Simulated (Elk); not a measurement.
**A series of single points on PbS**

System: PbS (Cmcm, 4 atoms in the cell).
Method: Kohn-Sham DFT of a periodic cell, PBEsol, APW+lo converged, no spin polarisation (Elk 11.2.3 (patched build)).

The 7 runs differ only in the geometry, by an even scaling of the cell at fixed fractional positions. The structure derives from a Materials Project entry.

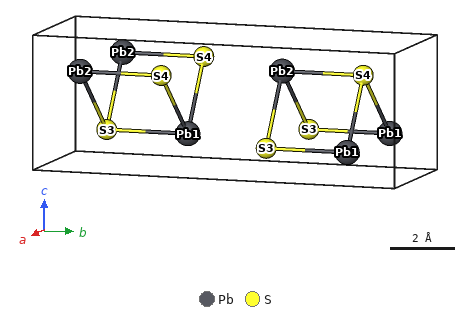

Figure 1. The structure of run 4 (ball-and-stick view of the cell 2 times as large as that of the calculation, set on its symmetry axes, seen slightly off an axis; atoms are numbered from 1 in the order of the input). An atom can appear more than once, as a periodic image.

### Input file (elk.in) of run 4
```
tasks
  0

xctype
  22

rgkmax
  10.0

gmaxvr
  20.0

lmaxapw
  10

lmaxo
  10

nrmtscf
  1.5

nxlo
  2

lorbcnd
  .true.

nempty
  8

epspot
  1e-06

epsengy
  1e-05

maxscl
  120

stype
  3

swidth
  0.001837466

tforce
  .true.

sppath
  './'

avec
  3.93054094573 -11.32191020618 0.00000000000
  3.93054094573 11.32191020618 0.00000000000
  0.00000000000 0.00000000000 8.08674457598

atoms
  2
  'Pb.in'
  2
  0.1305633500 0.8694366500 0.2500000000   0.000 0.000 0.000
  0.8694366500 0.1305633500 0.7500000000   0.000 0.000 0.000
  'S.in'
  2
  0.3547970900 0.6452029100 0.2500000000   0.000 0.000 0.000
  0.6452029100 0.3547970900 0.7500000000   0.000 0.000 0.000

ngridk
  7 7 6
```

### Species file Pb.in of run 4
```
 'Pb'                                       : spsymb
 'lead'                                     : spname
  -82.0000                                  : spzn
   377702.4943                              : spmass
  0.220863E-06    2.6600    53.2955    700    : rminsp, rmt, rmaxsp, nrmt
  24                                        : nstsp
   1   0   1   2.00000  T                   : nsp, lsp, ksp, occsp, spcore
   2   0   1   2.00000  T
   2   1   1   2.00000  T
   2   1   2   4.00000  T
   3   0   1   2.00000  T
   3   1   1   2.00000  T
   3   1   2   4.00000  T
   3   2   2   4.00000  T
   3   2   3   6.00000  T
   4   0   1   2.00000  T
   4   1   1   2.00000  T
   4   1   2   4.00000  T
   4   2   2   4.00000  T
   4   2   3   6.00000  T
   4   3   3   6.00000  T
   4   3   4   8.00000  T
   5   0   1   2.00000  T
   5   1   1   2.00000  T
   5   1   2   4.00000  T
   5   2   2   4.00000  F
   5   2   3   6.00000  F
   6   0   1   2.00000  F
   6   1   1   1.00000  F
   6   1   2   1.00000  F
   1                                        : apword
    0.1500   0  F                           : apwe0, apwdm, apwve
   0                                        : nlx
   5                                        : nlorb
   0   2                                    : lorbl, lorbord
    0.1500   0  F                           : lorbe0, lorbdm, lorbve
    0.1500   1  F
   1   2                                    : lorbl, lorbord
    0.1500   0  F                           : lorbe0, lorbdm, lorbve
    0.1500   1  F
   2   2                                    : lorbl, lorbord
    0.1500   0  F                           : lorbe0, lorbdm, lorbve
    0.1500   1  F
   2   2                                    : lorbl, lorbord
    0.1500   0  F                           : lorbe0, lorbdm, lorbve
   -0.7322   0  T
   0   2                                    : lorbl, lorbord
    0.1500   0  F                           : lorbe0, lorbdm, lorbve
   -0.4439   0  T
```

### Species file S.in of run 4
```
 'S'                                        : spsymb
 'sulphur'                                  : spname
  -16.0000                                  : spzn
   58450.91931                              : spmass
  0.500000E-06    2.0900    35.5775    400    : rminsp, rmt, rmaxsp, nrmt
   7                                        : nstsp
   1   0   1   2.00000  T                   : nsp, lsp, ksp, occsp, spcore
   2   0   1   2.00000  T
   2   1   1   2.00000  T
   2   1   2   4.00000  T
   3   0   1   2.00000  F
   3   1   1   2.00000  F
   3   1   2   2.00000  F
   1                                        : apword
    0.1500   0  F                           : apwe0, apwdm, apwve
   0                                        : nlx
  4    : nlorb
   0   2                                    : lorbl, lorbord
    0.1500   0  F                           : lorbe0, lorbdm, lorbve
    0.1500   1  F
   1   2                                    : lorbl, lorbord
    0.1500   0  F                           : lorbe0, lorbdm, lorbve
    0.1500   1  F
   0   2                                    : lorbl, lorbord
    0.1500   0  F                           : lorbe0, lorbdm, lorbve
   -0.6346   0  T
   2   2
    0.3000   0  F
    0.3000   1  F
```

Command:
```bash
OMP_NUM_THREADS=4 elk
```

Run 2 has the same physical settings and fractional positions; its lattice vectors (Å) are:
```
   2.051842   -5.910323    0.000000
   2.051842    5.910323    0.000000
   0.000000    0.000000    4.221485
```

### Results, with one run withheld

```tsv
run	volume per atom (Å³)	free energy per atom, from the lowest run given (meV)	gap on the mesh (eV)
1	25.064	2.96	1.02
2	25.597	?	?
3	26.130	0.00	1.12
4	26.664	4.32	1.16
5	27.197	11.95	1.20
6	27.730	22.56	1.24
7	28.263	35.83	1.25
```

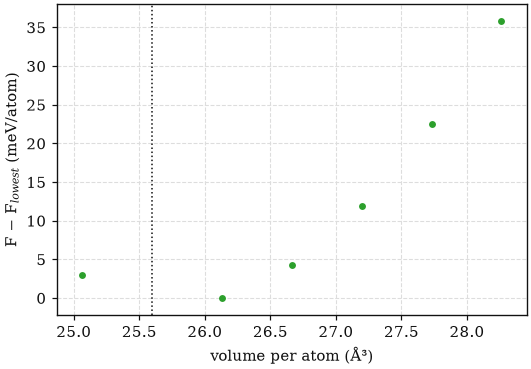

Figure 2. Free energy per atom of the runs given; the dotted line marks run 2.

What should run 2 give?

A cubic polynomial in V^(−2/3) (the Birch–Murnaghan form), fitted to the 6 runs given, misses them by under 0.01 meV per atom. With x = V^(−2/3) − 0.11165 Å⁻², it reads F = 6.026 − 4660.5 x + 7.8776e+05 x² + 1.3009e+06 x³ (meV per atom). At run 2 it gives −0.59 meV per atom, and the run itself gives −0.60. The fit has its minimum at 25.781 Å³ per atom, where V d²F/dV² gives 58 GPa. Cell shape and fractional positions are held, so this is the stiffness under even scaling; the relaxed bulk modulus wasn't computed and can be far lower in a crystal of layers, chains or molecules like this one. The gap on the mesh goes, without turning, from 1.02 eV in run 1 to 1.25 eV in run 7; run 2 has 1.07 eV. These are gaps of this functional on this mesh, which can miss the band edges; they aren't the measured gap.

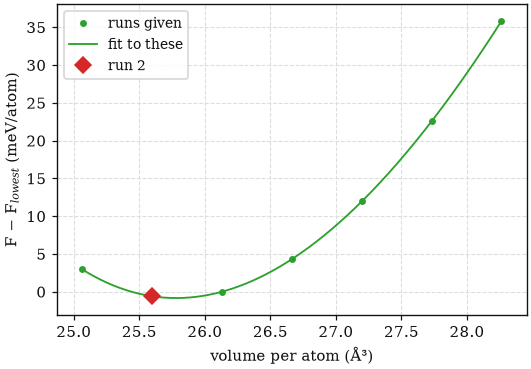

Figure 3. The fit and the withheld run.

### End of the output (run 2)
```
[...]

┌──────────────────────────────┐
│ Self-consistent loop stopped │
└──────────────────────────────┘

Warning : core states of species 1 leak from the muffin-tin :   0.2287682381E-02

Warning : core states of species 2 leak from the muffin-tin :   0.1454259379E-03

Wrote STATE.OUT

Warning : forces can be off the total's slope at a low rgkmax or by a GGA

Forces :
 species :    1 (Pb)
  atom :    1
   Hellmann-Feynman          :     0.00000000    0.02548200    0.00000000
   IBS                       :    -0.00000000   -0.02059684   -0.00000000
   total force               :     0.00000000    0.00488515   -0.00000000
   total magnitude           :     0.00488515
  atom :    2
   Hellmann-Feynman          :    -0.00000000   -0.02548200    0.00000000
   IBS                       :     0.00000000    0.02059684    0.00000000
   total force               :    -0.00000000   -0.00488515    0.00000000
   total magnitude           :     0.00488515
 species :    2 (S)
  atom :    1
   Hellmann-Feynman          :    -0.00000000   -0.20566497   -0.00000000
   IBS                       :     0.00000000    0.20201682    0.00000000
   total force               :    -0.00000000   -0.00364815    0.00000000
   total magnitude           :     0.00364815
  atom :    2
   Hellmann-Feynman          :     0.00000000    0.20566497   -0.00000000
   IBS                       :    -0.00000000   -0.20201682    0.00000000
   total force               :     0.00000000    0.00364815   -0.00000000
   total magnitude           :     0.00364815
```

Warnings of the run: core states of species 1 leak from the muffin-tin; core states of species 2 leak from the muffin-tin; forces can be off the total's slope: 2 to 8 per cent in diamond at rgkmax 7 and under, 4e-4 Ha/bohr in iron by PBE: check them with a larger rgkmax. Spin–orbit coupling is left out, which matters for Pb.

Run times: 7 timed runs behind this (PBEsol equation of state; inputs of 4 atoms) needed 2.6 to 2.9 min of wall time each (median 2.7 min), on 4 threads of AMD EPYC 9R45 (Zen 5). The hosts were shared with other jobs.
